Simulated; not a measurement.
Be₂S

Input file:

```
crystal:
  lattice:
    - [0.0, 2.6640268767, 2.6640268767]
    - [2.6640268767, 0.0, 2.6640268767]
    - [2.6640268767, 2.6640268767, 0.0]
  atoms:
    - { symbol: Be, position: [0.75, 0.75, 0.75] }
    - { symbol: Be, position: [0.25, 0.25, 0.25] }
    - { symbol: S, position: [0.0, 0.0, 0.0] }
basis:
  ecutwfc: 420
kpoints:
  mp_grid: { grid: [14, 14, 14] }
hamiltonian:
  xc: pbe
scf:
  occupations: { method: gaussian, width: 0.1 }
output:
  forces: true
  stress: true
  eigenvalues: true
  write_density: true
  write_potential: true
  elf: true
  volumetric_format: npy
relax:
  adjacent_minimum: "off"
  f_tol: 0.01
  max_steps: 60
  cell: { stress_tol: 0.1 }
```

Run with:

```sh
dft run input.yaml --threads 1 --pin off --max-ram 1331MiB --backend cpu --events-out ev --progress --plain --runs-dir out
```

Below, planes, directions and counts refer to the conventional cell (a = 5.34 Å, b = 5.34 Å, c = 5.34 Å, α = 90.00°, β = 90.00°, γ = 90.00°).

The fields are those of the run's last geometry, not of the input's.

Space group Fm-3m; a cell that goes back to a database of computed crystals (as listed there, or changed since), not necessarily the ambient phase.

Theory: DFT PBE, scalar-relativistic, plane waves, PAW.

The density is the valence pseudo-density of a PAW calculation; it isn't the true density close to the nuclei.

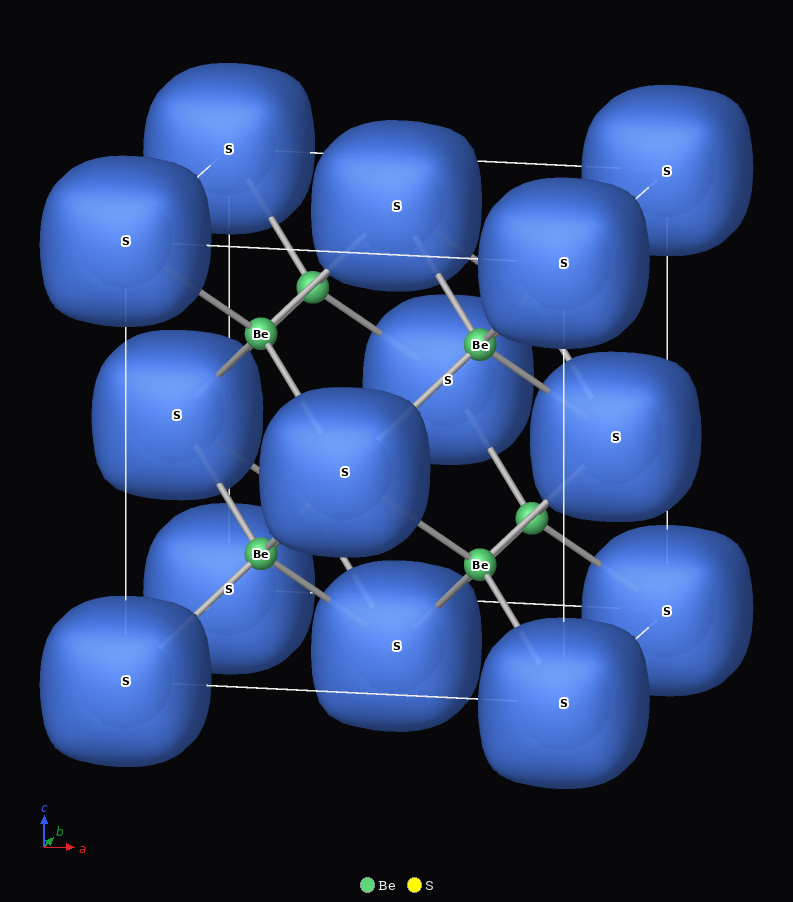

Figure 1. Isosurface of the ELF at 0.7 (blue), seen slightly off an axis. Core shells and regions of very low density are left out. Sticks mark near contacts.

Q: What do the ELF domains correspond to?

A: At this value the surface marks out four regions wrapped around S (the valence shell of each), counted in one cell of 12 atoms. Any copies at cell faces, edges or corners count once.


Be–S (2.31 Å): the ELF peaks at about 0.85 in the valence shell of S, 0.8 Å from its nucleus, and is about 0.70 at the midpoint.

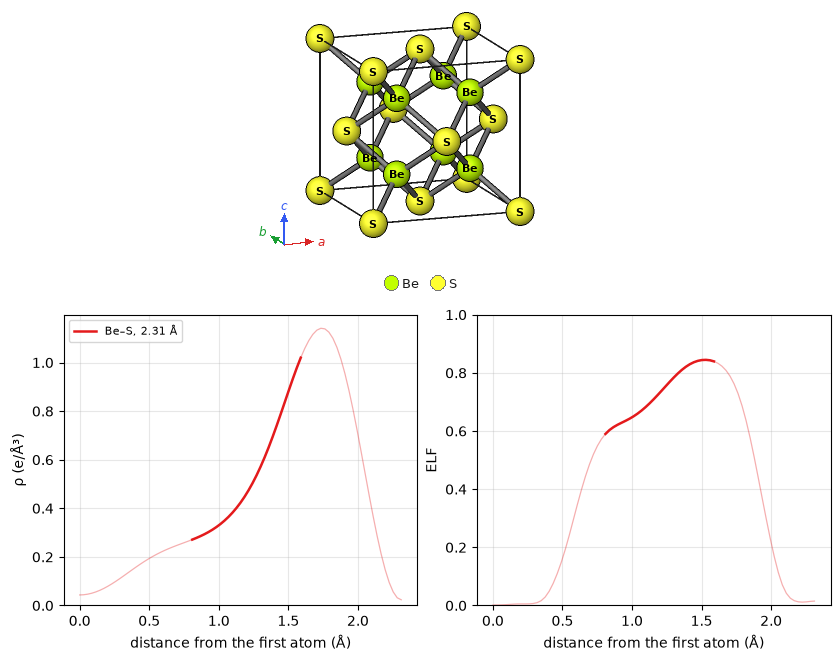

Figure 2. Valence pseudo-density and electron localisation function along straight lines between neighbouring atoms. Thin, pale parts lie inside the atomic spheres. The structure is drawn too.

Q: What can be read from the curves?

A: Be–S (2.31 Å): ρ at the midpoint is about 0.42 e/Å³; the ELF peaks at about 0.85 in the valence shell of S, 0.8 Å from its nucleus, and is about 0.70 at the midpoint.

Q: Does the calculation make it a metal, or give it a gap?

A: It is metallic or semimetallic at this level of theory: no gap opens.

Timing: the PBE cell relaxation behind this (3 atoms in its input) needed 18 s of wall time on one thread (processor not recorded). The program was a development build.
